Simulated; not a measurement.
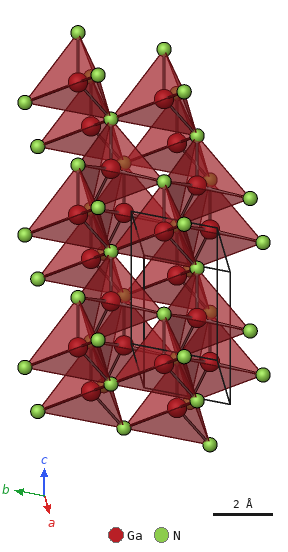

The starting point is a symmetric starting cell of GaN. A polyhedral model of the cell of the calculation, repeated 2 × 2 × 2 with one cell outlined, seen from a free direction.

Computed with DFT PBE, scalar-relativistic, plane waves, PAW. Set-up: plane-wave cutoff 420 eV; k-point mesh 12 × 12 × 6; occupations gaussian; smearing width 0.02 eV; no spin polarisation.

The variant: A single atom, N, is moved by 0.22 Å along +c. No relaxation follows. The starting cell wasn't computed here and needn't be at equilibrium, so the pressure needn't be due to the change alone.

Q: Predict the response.

A: The pressure is 9.7 GPa (not all of it need come from the change, since the unchanged cell can be under pressure at this level too). The principal stresses (compression positive) are 5.0 GPa along c and 12.0 GPa across it. The largest force is 2.7 eV/Å, on an N atom. The forces mostly point back along the displacements (cosine −0.84). Some distances before and after: Ga–N 1.944 → 1.884 to 2.162 Å. The space group (tolerance 0.01 Å) goes from P6_3mc (No. 186) to P3m1 (No. 156).

The changed structure in the same view:

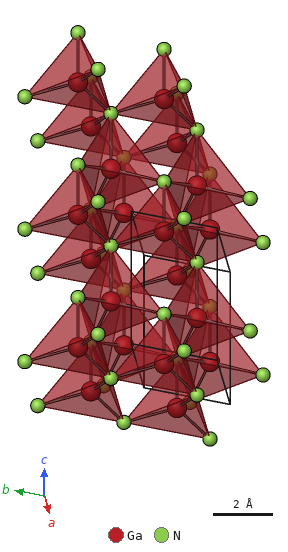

Cost: the PBE single point behind this (4 atoms in its input) needed 16 s on one thread (processor not recorded). Command: `dft run input.yaml --threads 1 --pin off --max-ram 1331MiB --backend cpu --events-out ev --progress --plain --runs-dir out`. The program was a development build.
